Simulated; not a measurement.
# Single-point calculation, with input and output: Mo4SiSe8 (charge +1)

Mo4SiSe8 (slab, 13 atoms in the cell, total charge +1), set up with DFT, PBE, dispersion d3bj, plane waves, PAW.

The structure derives from an entry of the Crystallography Open Database.

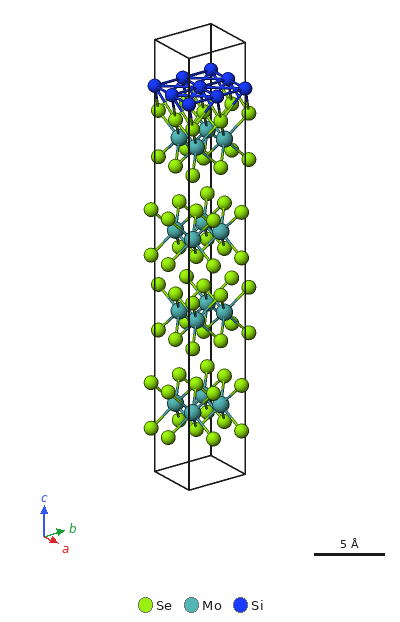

*The structure (ball-and-stick view of the 2 × 2 repeat of the cell, with the vacuum cut short, seen slightly off an axis; bonded neighbours outside the cell are drawn too). An atom can appear more than once, as a periodic image.*

Near neighbours in the periodic cell (some may lie outside the picture): Se has 3 Mo at 2.52 to 2.53 Å; Mo has 6 Se at 2.52 to 2.57 Å; Se has 3 Mo at 2.57 Å and 3 Si at 2.93 Å; Si has 3 Se at 2.93 Å and 6 Si at 3.28 Å.

## Input
```yaml
crystal:
  lattice:
    - [3.2761977891, 0.0, 0.0]
    - [-1.6380988945, 2.8372705132, 0.0]
    - [0.0, 0.0, 41.4467184635]
  atoms:
    - { symbol: Se, position: [0.3333333333, 0.6666666667, 0.205082581] }
    - { symbol: Mo, position: [0.6666666667, 0.3333333333, 0.2454846209] }
    - { symbol: Se, position: [0.3333333333, 0.6666666667, 0.2858866607] }
    - { symbol: Se, position: [0.6666666667, 0.3333333333, 0.3586745922] }
    - { symbol: Mo, position: [0.3333333333, 0.6666666667, 0.399076632] }
    - { symbol: Se, position: [0.6666666667, 0.3333333333, 0.4394786718] }
    - { symbol: Se, position: [0.3333333333, 0.6666666667, 0.5121944538] }
    - { symbol: Mo, position: [0.6666666667, 0.3333333333, 0.5526025337] }
    - { symbol: Se, position: [0.3333333333, 0.6666666667, 0.5930183836] }
    - { symbol: Se, position: [0.6666666667, 0.3333333333, 0.666233784] }
    - { symbol: Mo, position: [0.3333333333, 0.6666666667, 0.7064055771] }
    - { symbol: Se, position: [0.6666666667, 0.3333333333, 0.7484527694] }
    - { symbol: Si, position: [0.0, 0.0, 0.8025629139], spin: 2.0 }
basis:
  ecutwfc: "700 eV"
kpoints:
  mp_grid: { grid: [9, 9, 1] }
hamiltonian:
  xc: pbe
  dispersion: d3bj
scf:
  occupations: { method: gaussian, width: 0.05 }
output:
  forces: true
  eigenvalues: true
magnetization:
  spin_polarized: true
efield:
  axis: 3
  dipole_correction: true
  ramp_width: 0.04
total_charge: 1
```

Command:
```bash
dft run input.yaml --threads 4 --pin off --max-ram 10240MiB --backend cpu --events-out ev --progress --plain --runs-dir out
```

## Log
```
Error: efield: with total_charge ≠ 0 without external_charges — the saw-weighted dipole of a charged cell depends on the ramp position (the isolated-slab reference a dipole correction restores does not exist for a charged slab), so the field energy is ill-defined under the jellium convention; neutralise the cell or drop the efield: block, which crystal.periodic lets a charged slab do
```

## What the run reported

```json
{"quantity": "outcome", "value": "refused by the program"}
{"quantity": "hardware", "value": "4 threads of Intel Xeon (Granite Rapids), 32 GiB of memory available, shared host"}
```

## What went wrong

Settings chosen away from the usual ones: total_charge set to 1; basis.ecutwfc set to 700 eV (from 420). The program refused the input: “efield: with total_charge ≠ 0 without external_charges — the saw-weighted dipole of a charged cell depends on the ramp position (the isolated-slab reference a dipole correction restores does not exist for a charged slab), so the field energy is ill-defined under the jellium convention …”

Time and hardware: the run behind this (13 atoms in its input) lasted 0.02 s of wall time on 4 threads of Intel Xeon 6975P-C (Granite Rapids). The machine was shared with other jobs. The program was a development build.
